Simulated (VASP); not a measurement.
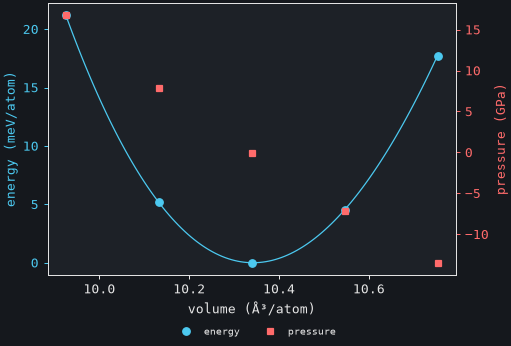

Caption: Energy and pressure against volume for TaN, space group Fm-3m (No. 225).

A third-order Birch–Murnaghan fit gives V0 = 10.34 Å³/atom, B0 = 374 GPa and B′ = 4.6. The energy is 21.17 meV/atom at volume 9.93 Å³/atom and 17.70 meV/atom at 10.75 Å³/atom; the lowest computed point is at volume 10.34 Å³/atom (0.00 meV/atom). The pressure falls from 16.73 GPa at volume 9.93 Å³/atom to −13.48 GPa at 10.75 Å³/atom, and changes sign near 10.34 Å³/atom.

Method: plane-wave DFT, no spin polarisation; energies at scaled volumes of the given cell, shape and fractions fixed, counted from the fit's minimum, third-order Birch-Murnaghan fit (VASP 6.6.1). Level: LDA.

- k mesh: 8×8×8
- occupations: Fermi–Dirac
- smearing width: 0.05 eV
- potentials: VASP PAW LDA potentials, recommended
- wave cutoff: 520 eV

Cell as given: a = 3.081 Å, b = 3.081 Å, c = 3.081 Å, α = 60.00°, β = 60.00°, γ = 60.00°; 2 atoms.

Input file:
```
ALGO     = Normal         # electronic algorithm
EDIFF    = 1E-7           # SCF threshold, eV
ENCUT    = 520            # plane-wave cutoff, eV
ISIF     = 2              # what is computed and relaxed
ISMEAR   = -1             # smearing method
LASPH    = T              # aspherical terms in the spheres
LCHARG   = F              # write CHGCAR
LREAL    = F              # projectors in reciprocal space
LWAVE    = F              # write WAVECAR
NELM     = 60             # most SCF steps
PREC     = Accurate       # precision mode
SIGMA    = 0.05           # smearing width, eV
```

Command:
```bash
cat potpaw_LDA.64/Ta_pv/POTCAR potpaw_LDA.64/N/POTCAR > POTCAR
mpirun -np 1 vasp_std > vasp.out
```

Cost: 6 timed runs behind this (LDA equation of state; inputs of 2 atoms) needed 5.2 to 29 s of wall time each (median 5.8 s), on one MPI rank of Intel Xeon Platinum 8259CL (Skylake/Cascade Lake). The hosts were shared with other jobs.
